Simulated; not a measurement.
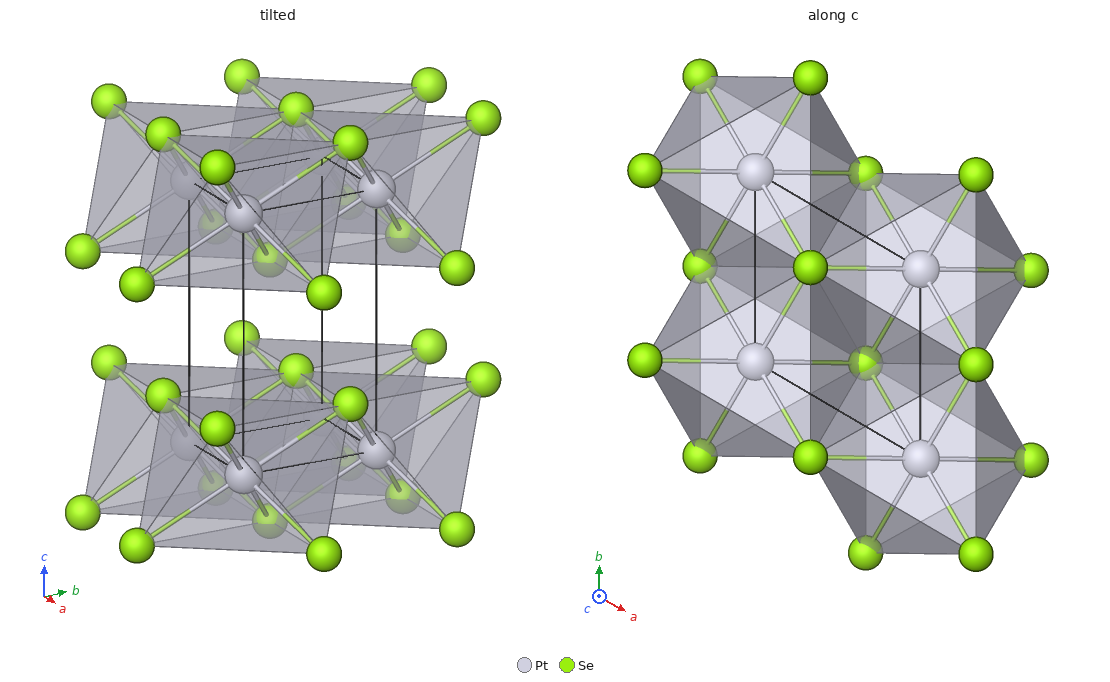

Crystal structure, polyhedral style, seen slightly off an axis and along the c axis. The unit cell is outlined; an atom on or near a face, edge or corner is repeated at each equivalent position. Some atoms of the next cells are drawn as well.

Explain the picture.

The stoichiometry is PtSe2. Strictly the space group is C2/m (No. 12, within 0.01 Å). It is a distorted form of a primitive hexagonal structure, space group P-3m1 (No. 164) within 0.25 Å: cadmium iodide (CdI₂, 1T) type. The cell has 3 atoms, namely 1 Pt, 2 Se. The polyhedra are PtSe6 octahedra; they share edges. Pt is linked to six Se in a distorted octahedral arrangement. Each Se has three Pt in a trigonal pyramidal arrangement. The bonds build PtSe2 layers parallel to (001).

The structure was taken from a structure as deposited in the Crystallography Open Database. The cell was then strained or its atoms displaced on purpose. It was run through an electronic-structure code as a DFT input.

At this level of theory the run's own cell isn't at rest (compressed, at 5 GPa), so its distances can differ from those at equilibrium, the more so the softer the solid.

Cost: the PBEsol single point behind this (3 atoms in its input) took 24 s of wall time on one thread of Intel Xeon at 2.7 GHz, with a peak memory of 0.74 GiB. The command was `dft run input.yaml --threads 1 --pin off --max-ram 2560MiB --backend cpu --events-out ev --progress --plain --runs-dir out`. The host was shared, and the program was a development build.
